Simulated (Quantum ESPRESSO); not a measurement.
# Ga: relaxation of cell and atoms

System: Ga (I4/mmm, 1 atom in the cell).
Method: Kohn-Sham DFT of a periodic cell, PBEsol with D3, GBRV 1.5 PBEsol, no spin polarisation (Quantum ESPRESSO 7.5).

The structure derives from a Materials Project entry.

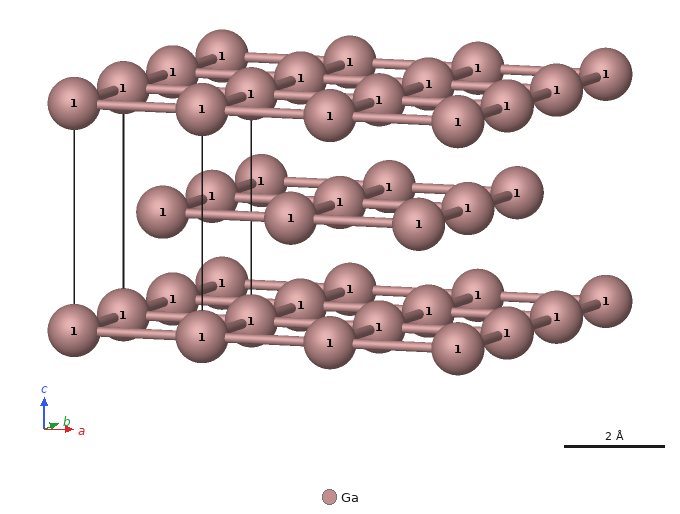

**Figure 1.** The structure as given in the input (ball-and-stick view of the cell 2 times as large as that of the calculation, set on its symmetry axes, repeated 3 × 3 × 1, seen slightly off an axis; atoms are numbered from 1 in the order of the input). An atom can appear more than once, as a periodic image.

**Results in brief**

| quantity | value |
| --- | --- |
| outcome | converged |
| space group (tolerance 0.01 Å) | I4/mmm (139) |
| electrons treated | 19 |
| free energy | −5646.4060 eV |
| Fermi energy | 12.375 eV |
| gap on the k-point mesh | none (metallic) |
| pressure | −0.05 GPa |
| final volume | 17.19 Å³ |
| largest force (length of the vector) at the end | under 0.001 eV/Å |
| final cell | a = 2.975 Å, b = 2.975 Å, c = 2.975 Å, α = 124.50°, β = 124.50°, γ = 82.37° |
| hardware | 2 threads of Arm Neoverse V1, 24 GiB of memory available, shared host |
| wall time | 14 min (CPU time 27 min) |
| peak memory | 0.3 GiB |

**Input file**
```python
import numpy as np
from ase.calculators.espresso import Espresso, EspressoProfile
from ase.io import read

atoms = read('Ga.cif')

input_data = {
    'control': {'calculation': 'scf', 'prefix': 'pwscf', 'outdir': './tmp', 'tprnfor': True, 'tstress': True, 'disk_io': 'low'},
    'system': {'ecutwfc': 56.0, 'ecutrho': 448.0, 'nbnd': 16, 'occupations': 'smearing', 'smearing': 'fd', 'degauss': 0.00367493, 'vdw_corr': 'grimme-d3', 'dftd3_version': 3},
    'electrons': {'conv_thr': 2e-10, 'electron_maxstep': 120, 'mixing_beta': 0.5},
}
pseudopotentials = {'Ga': 'ga_pbesol_v1.4.uspp.F.UPF'}
profile = EspressoProfile(command='mpirun -n 2 pw.x -nk 2', pseudo_dir='pseudo')
dft = Espresso(profile=profile, input_data=input_data, pseudopotentials=pseudopotentials, kpts=(13, 13, 13), koffset=(0, 0, 0))
atoms.calc = dft

from ase.optimize import LBFGS
from ase.filters import FrechetCellFilter
done = LBFGS(FrechetCellFilter(atoms), trajectory='opt.traj').run(fmax=0.02, steps=30)
print('converged', done)
print('cell (A)', np.round(atoms.cell.cellpar(), 5))
print(f'energy {atoms.get_potential_energy():.8f} eV')
print('forces (eV/A)')
print(np.round(atoms.get_forces(), 6))
print('stress (eV/A^3, Voigt)')
print(np.round(atoms.get_stress(), 8))
print(f'Fermi level {dft.get_fermi_level():.4f} eV')
```

**File Ga.cif**
```
data_Ga
_cell_length_a 3.02900565
_cell_length_b 3.02900565
_cell_length_c 3.02900565
_cell_angle_alpha 125.60652844
_cell_angle_beta 125.60652844
_cell_angle_gamma 80.53580512
_space_group_name_H-M_alt 'P1'
_space_group_name_Hall 'P 1'
_space_group_IT_number 1
loop_
_space_group_symop_operation_xyz
'x,y,z'
loop_
_atom_site_label
_atom_site_type_symbol
_atom_site_symmetry_multiplicity
_atom_site_Wyckoff_symbol
_atom_site_fract_x
_atom_site_fract_y
_atom_site_fract_z
_atom_site_occupancy
Ga1 Ga 1 a 0.0000000000 0.0000000000 0.0000000000 1
```

Launched with:
```bash
OMP_NUM_THREADS=1 python run.py
```

**Output**
```
Step          Energy          fmax
LBFGS:    0    -5646.402268        0.204002
LBFGS:    1    -5646.403581        0.161344
LBFGS:    2    -5646.404623        0.073380
LBFGS:    3    -5646.404909        0.031220
LBFGS:    4    -5646.404954        0.030134
LBFGS:    5    -5646.405221        0.023120
LBFGS:    6    -5646.405516        0.024453
LBFGS:    7    -5646.405411        0.027038
LBFGS:    8    -5646.405523        0.007417
converged True
cell (A) [  2.97523   2.97523   2.97524 124.5012  124.50118  82.36582]
energy -5646.40552338 eV
forces (eV/A)
[[0. 0. 0.]]
stress (eV/A^3, Voigt)
[ 0.00026994  0.00031585  0.00043153 -0.         -0.         -0.00013772]
Fermi level 12.3745 eV
```
